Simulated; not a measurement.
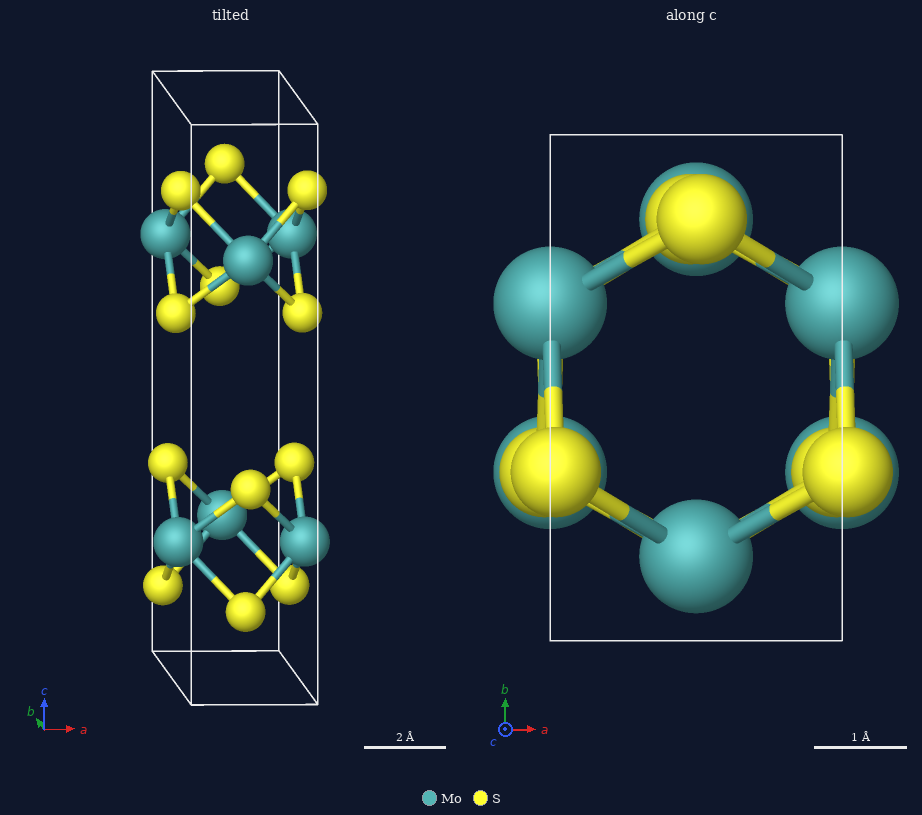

We look at a ball-and-stick model of the crystal slightly off an axis and along the c axis. The conventional unit cell is drawn as a box.

Formula: MoS₂. The structure has C2/c (No. 15) symmetry and a base-centred monoclinic lattice. Cell content 4 Mo, 8 S; Z = 4. Mo is coordinated by six S in a trigonal prismatic arrangement at about 2.4 Å. The S atoms are each bonded to three Mo in a trigonal pyramidal arrangement at about 2.4 Å. Some metal-metal contacts may not be counted. The contacts within bonding distance build MoS2 layers parallel to (001).

The model was built from a structure listed in the Materials Project. Later steps of the study changed the cell or its atoms. The atoms were relaxed in a fixed cell with DFT PBE, scalar-relativistic, plane waves, PAW.

Cost: the PBE relaxation behind this (6 atoms in its input) took 37 s (wall time) on one thread of Intel Xeon 6975P-C (Granite Rapids), with a peak memory of 0.58 GiB. The host was shared, and the program was a development build.
